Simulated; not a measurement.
**Geometry relaxation, with input and output: HgTe (part 2 of 2)**

The same run, continued: HgTe (F-43m, 2 atoms in the cell); DFT PBE, scalar-relativistic, plane waves, PAW, no spin polarisation; cutoff 420 eV, 12×12×12 k-mesh, Gaussian smearing of 0.1 eV. The structure derives from an entry of the Crystallography Open Database.

Geometry of the input (Å; fractional positions):
```
0.0000  3.2235  3.2235
3.2235  0.0000  3.2235
3.2235  3.2235  0.0000
Hg 0.0000  0.0000  0.0000
Te 0.7500  0.7500  0.7500
```

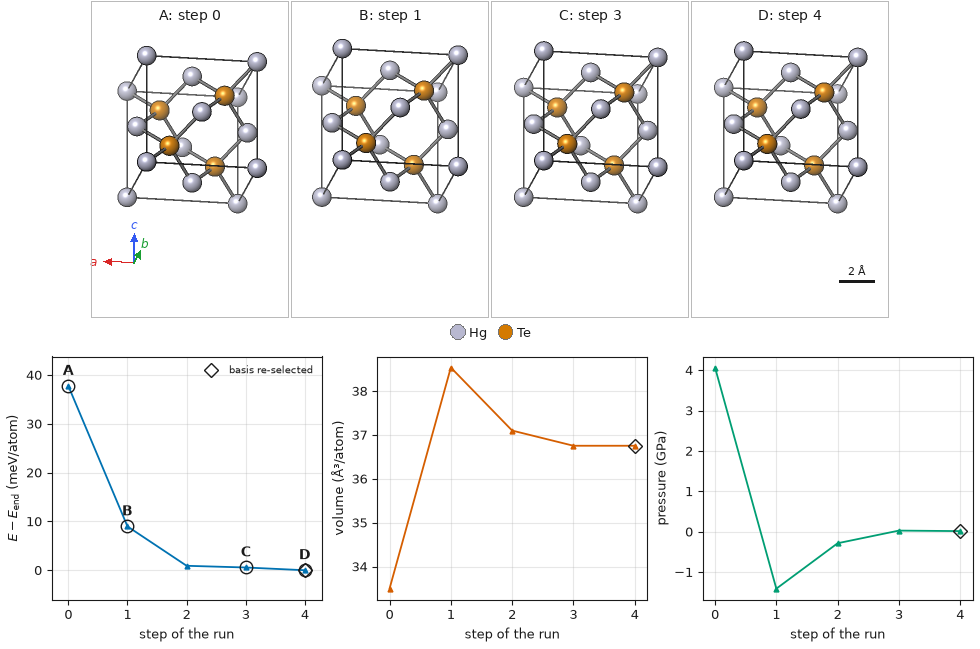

*Frames of the relaxation (ball-and-stick view of the cell 4 times as large as that of the calculation, set on its symmetry axes, seen at an oblique angle) above the curves, on which the letters mark them (the first geometry is step 0 here and step 1 in the log).*

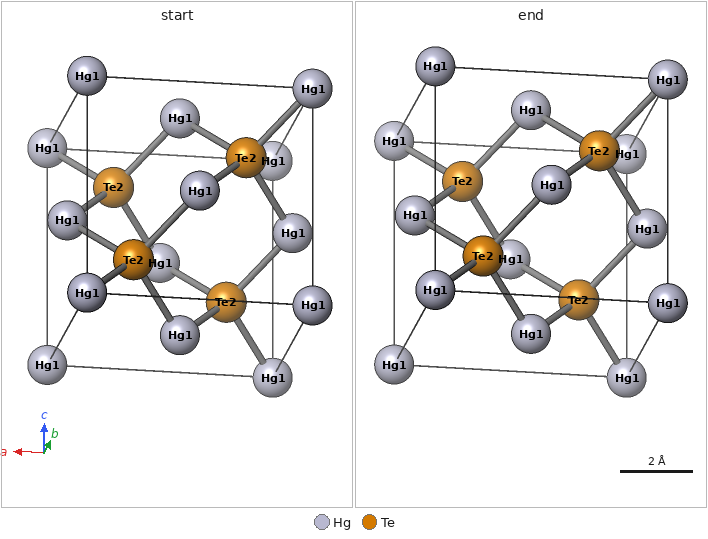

*Before (left) and after (right) the relaxation, at one scale (ball-and-stick view of the cell 4 times as large as that of the calculation, set on its symmetry axes, seen at an oblique angle).*

The atoms keep their places relative to the cell (all moves are under 0.005 Å). The volume changes by +9.7 %, with a = b = c 6.447 → 6.650 Å (+3.1 %). Distances before and after: Hg1–Te2 2.792 → 2.879 Å. The space group stays F-43m (No. 216). Over 3 geometry steps the energy falls by 37.2 meV per atom. All forces vanish by symmetry, so only the cell relaxes. Pressure: 4.06 GPa at the start and 0.02 GPa at the end. A last SCF at the same geometry on a re-selected plane-wave basis shifts the energy by −0.6 meV per atom. (Atoms are counted from 1 in the order of the input.)

```
basis re-selected at this cell: Δ(F+E_penalty+E_count) = -1.126e-3 eV, ΔP = -0.013 GPa vs the last step (what re-selecting the basis moved, of the pressure what is left beyond the Pulay correction that the steps carried, after the strain that the cell walked since its last selection, with what the two solves' SCF thresholds leave and, on support functions, any second-order correction that the steps lacked; it is no measure of the basis error at this ecutwfc). This SCF's stress stands 1.62e-2 GPa from its target on what of the cell is left free (relax.cell.stress_tol is 5.00e-2 GPa) and its largest allowed force component is 2.69e-17 eV/Å (relax.f_tol is 5.00e-3 eV/Å): within both
SCF converged after 7 iterations
Free energy (F): -20793.749706 eV
Harris-Foulkes:  -20793.749706 eV  (|F-HF|=3.64e-11)
Internal energy: -20793.749541 eV  (E = F + TS)
E sigma→0 (E₀):  -20793.749623 eV
Entropy (-TS):   -0.000164 eV (-0.082 meV/atom)
Fermi energy:    7.495110 eV
--- Per-component energies (eV) ---
  E_band       = -806.838704
  E_kinetic    = 782.768889
  E_local      = -4986.328322  (includes V_loc(G=0)·N_el)
  E_nonlocal   = -237.680416
  E_hartree    = 2410.353497
  E_xc         = -343.868409
  E_vxc        = -365.273629  (∫ρ·V_xc dr)
  E_paw        = -14606.746350  (= ΣΔE_a)
  E_vpaw       = -821.032939  (= ΣTr[D̂ρ^β])
  E_aug_tail   = 0.000735  (compensation charges beyond the density's cutoff)
  E_ewald      = -3812.249164
  E_smearing   = -0.000164  (= −TS)
  E_closure    = 0.000000  (closes the sum)
  Σ components = -20793.749706   (vs F -20793.749706, Δ=0.00e0)
--- Forces (eV/Å), atoms counted from 1 ---
  atom   1  Hg    -0.00000000     0.00000000     0.00000000
  atom   2  Te     0.00000000    -0.00000000    -0.00000000
  max |Σ_I F_I| component: 3.87e-17 eV/Å
--- Stress (GPa, compression-positive) ---
        0.016178      -0.000000      -0.000000
       -0.000000       0.016178       0.000000
       -0.000000       0.000000       0.016178
  P = ⅓ Tr σ = 0.0162 GPa (0.162 kbar)
--- Band table (eV; the first three rows and the last of 72) ---
  k-point 0: bands = ["-107.1410", "-55.5972", "-55.5972", "-55.5972", "-29.0690", "-29.0690", "-29.0690", "-29.0640", "-29.0640", "-3.9920", "0.5325", "0.5325", "0.5325", "0.9655", "0.9655", "6.5103", "7.4234", "7.4234", "7.4234", "11.8103", "11.8103", "11.8103"]
  k-point 1: bands = ["-107.1410", "-55.5972", "-55.5972", "-55.5972", "-29.0690", "-29.0690", "-29.0690", "-29.0640", "-29.0640", "-3.9628", "0.5406", "0.5406", "0.5452", "0.9648", "0.9648", "5.9981", "7.3563", "7.3563", "7.7784", "11.7071", "11.9066", "11.9066"]
  k-point 2: bands = ["-107.1410", "-55.5972", "-55.5972", "-55.5972", "-29.0690", "-29.0689", "-29.0689", "-29.0640", "-29.0640", "-3.8814", "0.5622", "0.5622", "0.5904", "0.9637", "0.9637", "5.1419", "7.1846", "7.1846", "8.1406", "11.7722", "12.1394", "12.1394"]
  k-point 71: bands = ["-107.1410", "-55.5972", "-55.5972", "-55.5972", "-29.0692", "-29.0690", "-29.0687", "-29.0640", "-29.0638", "-3.3575", "0.7242", "0.7510", "0.9244", "0.9445", "1.4526", "2.4017", "5.1852", "5.2296", "10.3228", "12.1182", "12.6819", "13.7114"]
--- Relaxed structure (4 steps of the walk, 4 accepted, 1 SCFs on fresh bases) ---
  F+E_penalty+E_count = -20793.74970571 eV   max|allowed force component| = 2.689e-17 eV/Å   (the final SCF, on the basis selected at the relaxed cell)
  cell:  # Å, volume = 73.5065 Å³
    - [5.146325753224547e-33, 3.324798076626555, 3.324798076626555]
    - [3.324798076626555, -4.585834829606033e-34, 3.324798076626555]
    - [3.324798076626555, 3.324798076626555, 4.8915571515797655e-33]
  atoms:
    - { symbol: Hg, position: [1.2596563671215832e-33, -1.2397408514358663e-33, -1.2696141249644414e-33] }
    - { symbol: Te, position: [0.7500000000000001, 0.7500000000000001, 0.7500000000000001] }
```

Trajectory as extended XYZ (Å, eV, eV/Å), 5 frames, from step=1 to step=5
```
2
Lattice="0.0000 3.2235 3.2235 3.2235 0.0000 3.2235 3.2235 3.2235 0.0000" Properties=species:S:1:pos:R:3:forces:R:3 step=1 energy=-20793.67421 pressure_GPa=4.06
Hg    0.0000    0.0000    0.0000    0.0000   0.0000   0.0000
Te    4.8353    4.8353    4.8353    0.0000   0.0000   0.0000
2
Lattice="0.0000 3.3777 3.3777 3.3777 0.0000 3.3777 3.3777 3.3777 0.0000" Properties=species:S:1:pos:R:3:forces:R:3 step=2 energy=-20793.73176 pressure_GPa=-1.41
Hg    0.0000    0.0000    0.0000    0.0000   0.0000   0.0000
Te    5.0666    5.0666    5.0666    0.0000   0.0000   0.0000
2
Lattice="0.0000 3.3352 3.3352 3.3352 0.0000 3.3352 3.3352 3.3352 0.0000" Properties=species:S:1:pos:R:3:forces:R:3 step=3 energy=-20793.74788 pressure_GPa=-0.28
Hg    0.0000    0.0000    0.0000    0.0000   0.0000   0.0000
Te    5.0028    5.0028    5.0028    0.0000   0.0000   0.0000
2
Lattice="0.0000 3.3248 3.3248 3.3248 0.0000 3.3248 3.3248 3.3248 0.0000" Properties=species:S:1:pos:R:3:forces:R:3 step=4 energy=-20793.74858 pressure_GPa=0.03
Hg    0.0000    0.0000    0.0000    0.0000   0.0000   0.0000
Te    4.9872    4.9872    4.9872    0.0000   0.0000   0.0000
2
Lattice="0.0000 3.3248 3.3248 3.3248 0.0000 3.3248 3.3248 3.3248 0.0000" Properties=species:S:1:pos:R:3:forces:R:3 step=5 energy=-20793.74971 pressure_GPa=0.02
Hg    0.0000    0.0000    0.0000    0.0000   0.0000   0.0000
Te    4.9872    4.9872    4.9872    0.0000   0.0000   0.0000
```

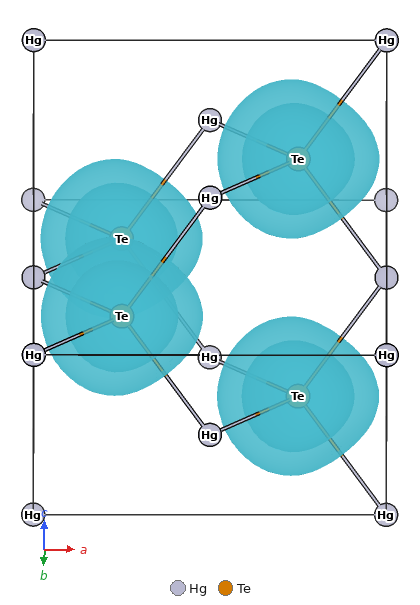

*Isosurface of the electron localisation function at 0.55 (cyan), seen at an oblique angle. Core shells and regions of very low density are left out. Sticks mark near contacts. The outline is the cell set on symmetry axes.*

Values along some short contacts: Hg–Te (2.88 Å): the ELF peaks at about 0.60 in the valence shell of Te, 1.2 Å from its nucleus, and drops to about 0.25 between the two atoms. In a PAW calculation such maps are meaningful between the atoms, not at the nuclei.

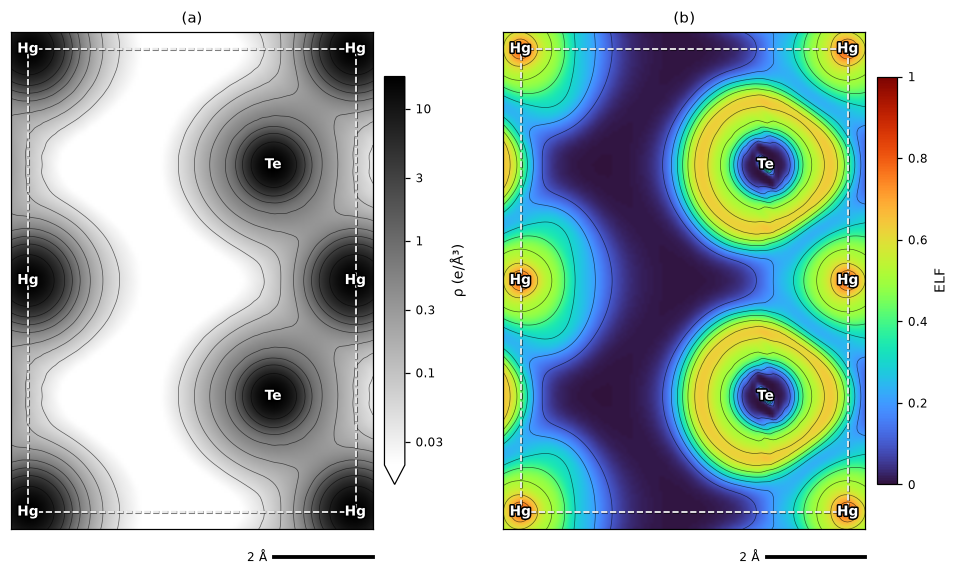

*(a) valence charge density (pseudo); (b) electron localisation function on the (011) plane of the conventional cell.*

Hg–Te (2.88 Å): ρ at the midpoint is about 0.34 e/Å³; the ELF peaks at about 0.60 in the valence shell of Te, 1.2 Å from its nucleus, and drops to about 0.25 between the two atoms. Away from the nuclei the density in this plane falls to 0.005 e/Å³ at its lowest. The strong features right at Hg lie inside the PAW spheres (semicore, d or f shells) and say nothing about bonding.

Summary

```json
{"quantity": "outcome", "value": "converged"}
{"quantity": "space group (tolerance 0.01 Å)", "value": "F-43m (216)"}
{"quantity": "electrons treated", "value": "36"}
{"quantity": "free energy", "value": "−20793.7497 eV"}
{"quantity": "Fermi energy", "value": "7.495 eV"}
{"quantity": "gap on the k-point mesh", "value": "none (metallic)"}
{"quantity": "pressure", "value": "0.02 GPa"}
{"quantity": "final volume", "value": "73.51 Å³"}
{"quantity": "largest force (length of the vector) at the end", "value": "under 0.001 eV/Å"}
{"quantity": "final cell", "value": "a = 4.702 Å, b = 4.702 Å, c = 4.702 Å, α = 60.00°, β = 60.00°, γ = 60.00°"}
{"quantity": "wall time", "value": "8.6 s (CPU time 17 s)"}
{"quantity": "peak memory", "value": "0.55 GiB"}
```

Notes

Spin–orbit coupling is left out, which matters for Hg.
